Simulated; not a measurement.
**Single-point calculation of Cu12HO (part 1 of 2)**

- system: Cu12HO (slab, 14 atoms in the cell)
- method: DFT PBE, scalar-relativistic, plane waves, PAW, PAW set soft_1, spin-polarised

The structure derives from an entry of the Crystallography Open Database. Figures and captions count atoms from 1; the log counts them from 0 in places.

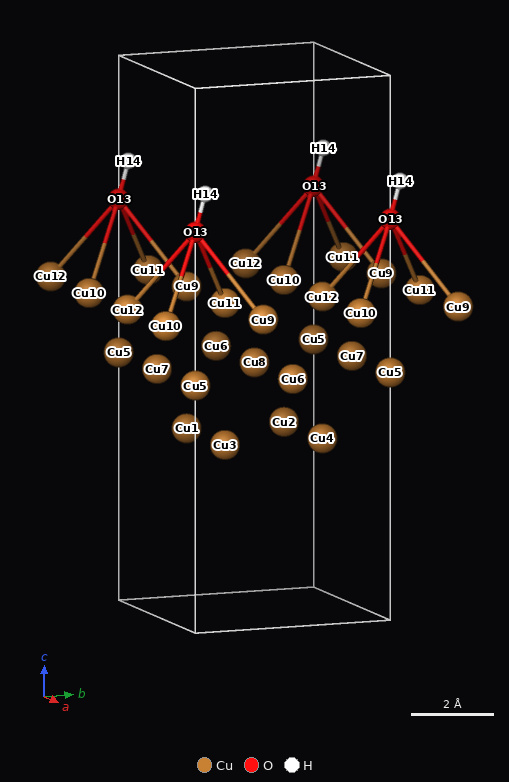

Figure 1. The input geometry (ball-and-stick view of the cell of the calculation, with the vacuum cut short, seen slightly off an axis; atoms are numbered from 1 in the order of the input). An atom can appear more than once, as a periodic image.

The input:
```yaml
crystal:
  lattice:
    - [5.1319544654, 0.0, 0.0]
    - [0.0, 5.1319544654, 0.0]
    - [0.0, 0.0, 21.527931415]
  atoms:
    - { symbol: Cu, position: [0.25, 0.25, 0.1858051256] }
    - { symbol: Cu, position: [0.25, 0.75, 0.1858051256] }
    - { symbol: Cu, position: [0.75, 0.25, 0.1858051256] }
    - { symbol: Cu, position: [0.75, 0.75, 0.1858051256] }
    - { symbol: Cu, position: [0.0, 0.0, 0.2677460909] }
    - { symbol: Cu, position: [0.0, 0.5, 0.2677460909] }
    - { symbol: Cu, position: [0.5, 0.0, 0.2677460909] }
    - { symbol: Cu, position: [0.5, 0.5, 0.2677460909] }
    - { symbol: Cu, position: [0.25, 0.25, 0.3496820605] }
    - { symbol: Cu, position: [0.25, 0.75, 0.3496820605] }
    - { symbol: Cu, position: [0.75, 0.25, 0.3496820605] }
    - { symbol: Cu, position: [0.75, 0.75, 0.3496820605] }
    - { symbol: O, position: [0.0, 0.0, 0.4449071873], spin: 1.0 }
    - { symbol: H, position: [0.0356614041, 0.0356614041, 0.4897756797] }
basis:
  ecutwfc: 420
kpoints:
  mp_grid: { grid: [5, 5, 1] }
hamiltonian:
  xc: pbe
  pseudopotentials: { kind: paw, paw: { folder: soft_1 } }
scf:
  occupations: { method: gaussian, width: 0.1 }
output:
  forces: true
  eigenvalues: true
  populations: true
magnetization:
  spin_polarized: true
efield:
  axis: 3
  dipole_correction: true
  ramp_width: 0.04
```

Run on 8 threads of Arm Neoverse N1, 98 GiB of memory available, shared host.

Launch command:
```bash
dft run input.yaml --threads 8 --pin off --max-ram 22528MiB --backend cpu --events-out ev --progress --plain --runs-dir out
```

Log:
```
Engine: dft, aarch64-unknown-linux-gnu
Pseudopotentials: kind: paw
Pseudopotential: Cu, paw, valence charge 19, recommended cutoff 420 eV (normal), [file]
Pseudopotential: O, paw, valence charge 6, recommended cutoff 420 eV (normal), [file]
Pseudopotential: H, paw, valence charge 1, recommended cutoff 420 eV (normal), [file]
Functional definition: PBE
  parameter kappa = 0.804
  parameter beta = 0.06672455060314922
  exchange = pbe_x(kappa = kappa, mu = beta*pi^2/3)
  correlation = pbe_c(beta = beta)
Crystal: 14 atoms, lattice volume = 566.980 Å³
Basis set: ecut = 420 eV, 11071 PW (Γ), exchange–correlation on 72×72×288 points (8 copies of the dense FFT grid, shifted against one another)
Bands: 142, of which v1, the nominal top of the filled ones, is band 118 counted from 1 (117 counted from 0)
Symmetry: 2 space group operations
k-points: 9 of 25 (time reversal used)
Non-local potential: Cu, projectors of the file, l = 0: 3, l = 1: 2, l = 2: 3, l = 3: 1
Non-local potential: O, projectors of the file, l = 0: 2, l = 1: 2, l = 2: 1
Non-local potential: H, projectors of the file, l = 0: 2, l = 1: 1
PAW form: soft (Blöchl's): semilocal exchange-correlation on the pseudo side does not see the compensation charge
PAW one-centre angular grid: Cu, 590 points (default); XC on 64 Gauss nodes
PAW one-centre angular grid: O, 110 points (default); XC on 64 Gauss nodes
PAW one-centre angular grid: H, 110 points (default); XC on 64 Gauss nodes
Initial density: superposition of atomic densities (neutral atoms: chi_scale 0, normalization atom)
Starting moments: Σ|m| = 1 μB on 1 of 14 sites
Initial wavefunctions: pseudopotential atomic-orbital guess
Functional: x = pbe(κ = 0.804, μ = 0.2195149727645171), c = pbe(β = 0.06672455060314922)
SCF iter   1: F=—  HF=-80091.556165 eV  |F-HF|=—  |Δ(HF+E_count)|=         —  Δρ=6.89e-2 (↑6.23e-2 ↓6.89e-2)  dr2=6.69e1  dr2_m=7.26e-1  M=0.026 μB ∫|m|=0.178 μB  β_m=0.30  ethr=3.10e-3  p=-0.000 e·Å  D=-7.86e-6 V/Å  ΔV_dip=0.00 eV  dr2_dipole=1.02e0  V_vac-E_F(+/−)=4.60/4.60 eV  ⟨swp⟩=9.3  Hψ=12543  notcnv=0  defer=71
efield: sawtooth ramp at fractional position 0.8178 (placed from the atoms, in the widest stretch of the axis that holds none; the zero of the levels goes with the place), width 0.0400; the density the first Hamiltonian is built on has a dipole p = -0.000 e·Å; the dipole correction subtracts the counter field D = -7.86e-6 V/Å, which shifts the + side's vacuum level by +0.00 eV against the − side's; the planar-averaged density in the ramp window peaks in size at 2.9e-5 e/Å³
preconditioner: auto → LDOS  [metal: Δε(μ)=0.108 eV  Ē_g=7.351 eV  σ=0.100 eV  W_gap=0.47  n_scr=112 (ndim 8)  ℏωp=18.4 eV  f_vac=0.657  D(μ)=5.43/eV (n_scr^D=20)]
spin=Collinear: LDOS preconditioning applied to the charge; magnetization (m = ρ↑ − ρ↓) channel mixes plain (no charge-response kernel on spin).
SCF iter   2: F=—  HF=-80080.806156 eV  |F-HF|=—  |Δ(HF+E_count)|=    1.08e1  Δρ=1.70e-2 (↑9.01e-3 ↓1.70e-2)  dr2=5.78e0  dr2_m=3.34e-1  M=0.033 μB ∫|m|=0.178 μB  β_m=0.30  ethr=3.10e-3  p=-0.018 e·Å  D=-5.89e-3 V/Å  ΔV_dip=0.13 eV  dr2_dipole=5.61e-1  V_vac-E_F(+/−)=4.70/4.57 eV  ⟨swp⟩=3.0  Hψ=6006  notcnv=0  defer=317  κ⁻¹=1.0e0(r=1)
SCF iter   3: F=—  HF=-80079.814945 eV  |F-HF|=—  |Δ(HF+E_count)|=   9.91e-1  Δρ=1.35e-2 (↑1.13e-2 ↓1.35e-2)  dr2=4.11e0  dr2_m=1.64e-1  M=0.056 μB ∫|m|=0.176 μB  β_m=0.30  ethr=2.46e-3  p=-0.055 e·Å  D=-1.75e-2 V/Å  ΔV_dip=0.38 eV  dr2_dipole=2.06e-1  V_vac-E_F(+/−)=4.78/4.41 eV  ⟨swp⟩=2.0  Hψ=4145  notcnv=0  defer=338  κ⁻¹=2.5e-2(r=2)
SCF iter   4: F=—  HF=-80079.373274 eV  |F-HF|=—  |Δ(HF+E_count)|=   4.42e-1  Δρ=8.66e-3 (↑8.66e-3 ↓5.77e-3)  dr2=1.35e0  dr2_m=3.18e-2  M=0.267 μB ∫|m|=0.356 μB  β_m=0.30  ethr=1.75e-3  p=-0.135 e·Å  D=-4.30e-2 V/Å  ΔV_dip=0.93 eV  dr2_dipole=1.00e-1  V_vac-E_F(+/−)=5.15/4.22 eV  ⟨swp⟩=2.3  Hψ=3158  notcnv=0  defer=327  κ⁻¹=3.8e-3(r=3)
SCF iter   5: F=—  HF=-80079.624342 eV  |F-HF|=—  |Δ(HF+E_count)|=   2.51e-1  Δρ=1.06e-2 (↑5.84e-3 ↓1.06e-2)  dr2=2.44e0  dr2_m=7.25e-2  M=0.036 μB ∫|m|=0.128 μB  β_m=0.30  ethr=5.74e-4  p=-0.080 e·Å  D=-2.56e-2 V/Å  ΔV_dip=0.55 eV  dr2_dipole=1.84e-1  V_vac-E_F(+/−)=5.07/4.52 eV  ⟨swp⟩=2.0  Hψ=4310  notcnv=0  defer=334  κ⁻¹=1.3e-3(r=4)
SCF iter   6: F=—  HF=-80079.292866 eV  |F-HF|=—  |Δ(HF+E_count)|=   3.31e-1  Δρ=2.66e-3 (↑2.66e-3 ↓2.12e-3)  dr2=6.25e-2  dr2_m=1.71e-2  M=0.165 μB ∫|m|=0.227 μB  β_m=0.30  ethr=5.74e-4  p=-0.138 e·Å  D=-4.39e-2 V/Å  ΔV_dip=0.95 eV  dr2_dipole=1.14e-2  V_vac-E_F(+/−)=5.41/4.47 eV  ⟨swp⟩=2.3  Hψ=3409  notcnv=0  defer=316  κ⁻¹=1.7e-4(r=5)
SCF iter   7: F=—  HF=-80079.310343 eV  |F-HF|=—  |Δ(HF+E_count)|=   1.75e-2  Δρ=2.33e-3 (↑1.52e-3 ↓2.33e-3)  dr2=1.39e-2  dr2_m=1.59e-2  M=0.118 μB ∫|m|=0.177 μB  β_m=0.30  ethr=2.66e-5  p=-0.122 e·Å  D=-3.88e-2 V/Å  ΔV_dip=0.84 eV  dr2_dipole=5.83e-4  V_vac-E_F(+/−)=5.40/4.56 eV  ⟨swp⟩=2.2  Hψ=3707  notcnv=0  defer=311  κ⁻¹=2.2e-5(r=6)
SCF iter   8: F=—  HF=-80079.316490 eV  |F-HF|=—  |Δ(HF+E_count)|=   6.15e-3  Δρ=1.43e-3 (↑1.43e-3 ↓1.40e-3)  dr2=1.46e-3  dr2_m=1.00e-2  M=0.113 μB ∫|m|=0.163 μB  β_m=0.76  ethr=5.90e-6  p=-0.121 e·Å  D=-3.87e-2 V/Å  ΔV_dip=0.83 eV  dr2_dipole=1.75e-5  V_vac-E_F(+/−)=5.41/4.58 eV  ⟨swp⟩=2.0  Hψ=3495  notcnv=0  defer=311
Mixer restart at iter 8: flushing history
spin-set hold released at iteration 8 (site moments contracting): the magnetisation degrees of freedom join the quasi-Newton model from the next iteration; the mixer history was flushed
SCF iter   9: F=—  HF=-80079.320431 eV  |F-HF|=—  |Δ(HF+E_count)|=   3.94e-3  Δρ=7.98e-4 (↑6.93e-4 ↓7.98e-4)  dr2=1.10e-3  dr2_m=2.72e-3  M=0.088 μB ∫|m|=0.125 μB  β_m=0.48  ethr=6.21e-7  p=-0.121 e·Å  D=-3.87e-2 V/Å  ΔV_dip=0.83 eV  dr2_dipole=9.87e-5  V_vac-E_F(+/−)=5.42/4.59 eV  ⟨swp⟩=3.0  Hψ=4591  notcnv=0  defer=311
density mixer auto → msr1: a metal under ldos (density of states about μ 0.81 of a free-electron gas's, 112 screened modes)
SCF iter  10: F=—  HF=-80079.323348 eV  |F-HF|=—  |Δ(HF+E_count)|=   2.92e-3  Δρ=2.74e-4 (↑1.93e-4 ↓2.74e-4)  dr2=6.48e-4  dr2_m=2.20e-4  M=0.050 μB ∫|m|=0.069 μB  β_m=0.74  ethr=4.66e-7  p=-0.122 e·Å  D=-3.88e-2 V/Å  ΔV_dip=0.84 eV  dr2_dipole=8.27e-5  V_vac-E_F(+/−)=5.43/4.60 eV  ⟨swp⟩=3.0  Hψ=4725  notcnv=0  defer=311
SCF iter  11: F=—  HF=-80079.324944 eV  |F-HF|=—  |Δ(HF+E_count)|=   1.60e-3  Δρ=3.33e-4 (↑3.30e-4 ↓3.33e-4)  dr2=1.39e-3  dr2_m=3.77e-5  M=0.016 μB ∫|m|=0.022 μB  β_m=0.56  ethr=2.76e-7  p=-0.122 e·Å  D=-3.90e-2 V/Å  ΔV_dip=0.84 eV  dr2_dipole=1.07e-5  V_vac-E_F(+/−)=5.44/4.60 eV  ⟨swp⟩=3.1  Hψ=4924  notcnv=0  defer=311
SCF iter  12: F=—  HF=-80079.324759 eV  |F-HF|=—  |Δ(HF+E_count)|=   1.85e-4  Δρ=8.32e-5 (↑5.75e-5 ↓8.32e-5)  dr2=1.85e-5  dr2_m=2.36e-5  M=0.011 μB ∫|m|=0.015 μB  β_m=0.78  ethr=2.76e-7  p=-0.122 e·Å  D=-3.90e-2 V/Å  ΔV_dip=0.84 eV  dr2_dipole=1.34e-6  V_vac-E_F(+/−)=5.45/4.61 eV  ⟨swp⟩=2.0  Hψ=4333  notcnv=0  defer=311
SCF iter  13: F=—  HF=-80079.325021 eV  |F-HF|=—  |Δ(HF+E_count)|=   2.62e-4  Δρ=8.47e-5 (↑8.47e-5 ↓6.70e-5)  dr2=6.81e-5  dr2_m=1.86e-6  M=0.003 μB ∫|m|=0.005 μB  β_m=0.78  ethr=7.88e-9  p=-0.122 e·Å  D=-3.90e-2 V/Å  ΔV_dip=0.84 eV  dr2_dipole=2.15e-7  V_vac-E_F(+/−)=5.45/4.61 eV  ⟨swp⟩=3.1  Hψ=5522  notcnv=0  defer=311
SCF iter  14: F=—  HF=-80079.325017 eV  |F-HF|=—  |Δ(HF+E_count)|=   3.97e-6  Δρ=3.19e-5 (↑3.19e-5 ↓2.91e-5)  dr2=1.20e-5  dr2_m=4.93e-7  M=0.002 μB ∫|m|=0.002 μB  β_m=0.68  ethr=7.88e-9  p=-0.122 e·Å  D=-3.90e-2 V/Å  ΔV_dip=0.84 eV  dr2_dipole=2.40e-8  V_vac-E_F(+/−)=5.45/4.61 eV  ⟨swp⟩=2.1  Hψ=4375  notcnv=0  defer=311
SCF iter  15: F=—  HF=-80079.325017 eV  |F-HF|=—  |Δ(HF+E_count)|=   3.93e-7  Δρ=1.81e-5 (↑1.11e-5 ↓1.81e-5)  dr2=2.46e-6  dr2_m=1.59e-7  M=0.001 μB ∫|m|=0.002 μB  β_m=0.57  ethr=5.12e-9  p=-0.122 e·Å  D=-3.90e-2 V/Å  ΔV_dip=0.84 eV  dr2_dipole=5.53e-9  V_vac-E_F(+/−)=5.45/4.61 eV  ⟨swp⟩=2.0  Hψ=3455  notcnv=0  defer=311
SCF iter  16: F=—  HF=-80079.325017 eV  |F-HF|=—  |Δ(HF+E_count)|=   6.05e-7  Δρ=6.52e-6 (↑6.52e-6 ↓3.87e-6)  dr2=2.28e-7  dr2_m=7.02e-8  M=0.001 μB ∫|m|=0.001 μB  β_m=0.62  ethr=1.05e-9  p=-0.122 e·Å  D=-3.90e-2 V/Å  ΔV_dip=0.84 eV  dr2_dipole=2.35e-10  V_vac-E_F(+/−)=5.45/4.61 eV  ⟨swp⟩=2.0  Hψ=3440  notcnv=0  defer=311
SCF iter  17: F=—  HF=-80079.325018 eV  |F-HF|=—  |Δ(HF+E_count)|=   8.08e-7  Δρ=4.50e-6 (↑4.14e-6 ↓4.50e-6)  dr2=1.93e-7  dr2_m=2.23e-8  M=0.000 μB ∫|m|=0.001 μB  β_m=0.55  ethr=4.26e-11  p=-0.122 e·Å  D=-3.90e-2 V/Å  ΔV_dip=0.84 eV  dr2_dipole=1.70e-9  V_vac-E_F(+/−)=5.45/4.61 eV  ⟨swp⟩=20.1  Hψ=15540  notcnv=0
SCF iter  18: F=—  HF=-80079.325018 eV  |F-HF|=—  |Δ(HF+E_count)|=   1.32e-7  Δρ=1.73e-6 (↑9.60e-7 ↓1.73e-6)  dr2=1.79e-8  dr2_m=4.71e-9  M=0.000 μB ∫|m|=0.000 μB  β_m=0.60  ethr=4.26e-11  p=-0.122 e·Å  D=-3.90e-2 V/Å  ΔV_dip=0.84 eV  dr2_dipole=7.70e-11  V_vac-E_F(+/−)=5.45/4.61 eV  ⟨swp⟩=6.1  Hψ=9437  notcnv=0
SCF iter  19: F=—  HF=-80079.325018 eV  |F-HF|=—  |Δ(HF+E_count)|=   1.51e-8  Δρ=7.09e-7 (↑5.75e-7 ↓7.09e-7)  dr2=5.25e-9  dr2_m=7.77e-10  M=0.000 μB ∫|m|=0.000 μB  β_m=0.60  ethr=7.63e-12  p=-0.122 e·Å  D=-3.90e-2 V/Å  ΔV_dip=0.84 eV  dr2_dipole=3.06e-11  V_vac-E_F(+/−)=5.45/4.61 eV  ⟨swp⟩=4.9  Hψ=6843  notcnv=0
SCF iter  20: F=-80079.325018 eV  HF=-80079.325018 eV  |F-HF|=2.68e-8  |Δ(HF+E_count)|=   2.11e-8  Δρ=3.99e-7 (↑3.99e-7 ↓3.72e-7)  dr2=2.11e-9  dr2_m=1.82e-10  M=0.000 μB ∫|m|=0.000 μB  ethr=2.23e-12  p=-0.122 e·Å  D=-3.90e-2 V/Å  ΔV_dip=0.84 eV  dr2_dipole=2.62e-13  V_vac-E_F(+/−)=5.45/4.61 eV  ⟨swp⟩=4.1  Hψ=5949  notcnv=0
SCF 1 converged in 20 iterations: F = -80079.325018 eV  dr2 = 2.11e-9
  greatest PAW one-centre occupation: 1.000 electrons in one spin orbital (limit 2), on the Cu atom at site 11 (counted from 0), in its partial waves of l = 0
```

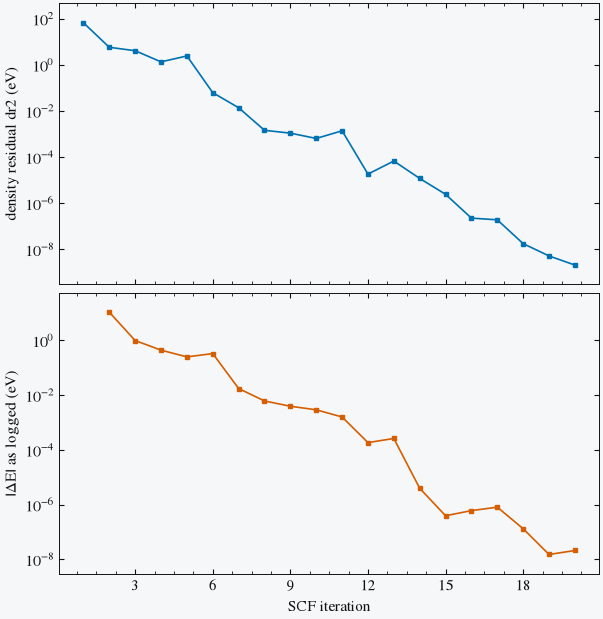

Figure 2. Convergence of the self-consistent field: density residual dr2 and size of the energy change against the SCF iteration. The residual falls unevenly and jumps up by a factor of two or more 2 times on the way down.

```
WARN: the starting moments were not kept: the SCF closed with an absolute magnetisation of 5.3e-5 μB, where they sum to 1 μB in size (1 site). That is at most 0.1 of that sum. Measured as dr2_m measures the in/out step, that magnetisation stands 1.1e-10 eV from none, at or under the dr2_threshold of 1.0e-7 eV: it is no larger than a step whose dr2_m would equal this threshold. The system may hold no moment; this SCF shows only that its start led to no more than that. To try another start: raise the starting moments (crystal.atoms[].spin, magnetization.per_species, magnetization.initial_magnetization, or on a non-collinear deck that types none of these the spinor_matrix: blocks that start its atoms; where the total moment is fixed, keep their sum and leave initial_magnetization as it is; typed ones take the place of any that the run laid by itself, positive ones on a crystal's lanthanoids without a Hubbard term where scf.initial_density.shell_occupations: [] is typed) or, if the notice of its spin-set hold's release reads "site moments contracting" or "site moments show no strong build", lengthen the hold (scf.mixing.spin_hold: { on: { confirm: 4 } }). Each may lead to a state that holds a moment. A second SCF, from the converged charge density, with the starting moments and any scf.initial_density.shell_occupations laid on it anew, would have followed, and was not run: the deck does not ask for one (magnetization.retry_lost_moments is false, the default). To let it run, set magnetization.retry_lost_moments: true and run the deck again, where that key's refused combinations let it; where memory then withholds it, that run's warning says so.
SCF converged after 20 iterations
Magnetization: 0.0000 μB (117.5000 up, 117.5000 down)
Absolute magnetization: 0.0001 μB (∫|ρ↑−ρ↓|, with the PAW one-centre terms)
Spin contamination: 0.0000 ħ² per cell (⟨S²⟩ above its minimum at these occupations)
Per-site moments (μB) at R_I (Å): [(-1.8963214443068325e-7, 1.0438682577026481), (-1.943817863597155e-7, 1.0438682577026481), (-1.943817861080541e-7, 1.0438682577026481), (-2.2295816985199993e-7, 1.0438682577026481), (1.0710303483334254e-6, 1.0438373335764732), (1.0867982482890827e-6, 1.0438373335764732), (1.0867982481506979e-6, 1.0438373335764732), (1.7760878261699897e-6, 1.0438373335764732), (-2.5390086362551114e-8, 1.0438373335764732), (1.4531838718534127e-7, 1.0438373335764732), (1.4531838726472464e-7, 1.0438373335764732), (2.690835596038227e-7, 1.0438373335764732), (-1.1945426611512625e-6, 0.41250000033409984), (-1.1020377177423359e-7, 0.41250000033409984)]
Free energy (F): -80079.325018 eV
Harris-Foulkes:  -80079.325018 eV  (|F-HF|=2.68e-8)
Internal energy: -80079.289157 eV  (E = F + TS)
E sigma→0 (E₀):  -80079.307088 eV
Entropy (-TS):   -0.035862 eV (-2.562 meV/atom)
Fermi energy:    0.402481 eV
Dipole field:    D = -0.039047 V/Å  (p = -0.122348 e·Å, saw-weighted, corrected)
Work function:   Φ+ = 5.4468 eV   Φ− = 4.6062 eV
Levels:          The Fermi level and band energies are counted from a zero that moves with the ramp; work functions are not
```

Time and hardware: the PBE single point behind this (14 atoms in its input) took 89 s of wall time on 8 threads of Arm Neoverse N1. The machine was shared, so the time is rough. The program was a development build.
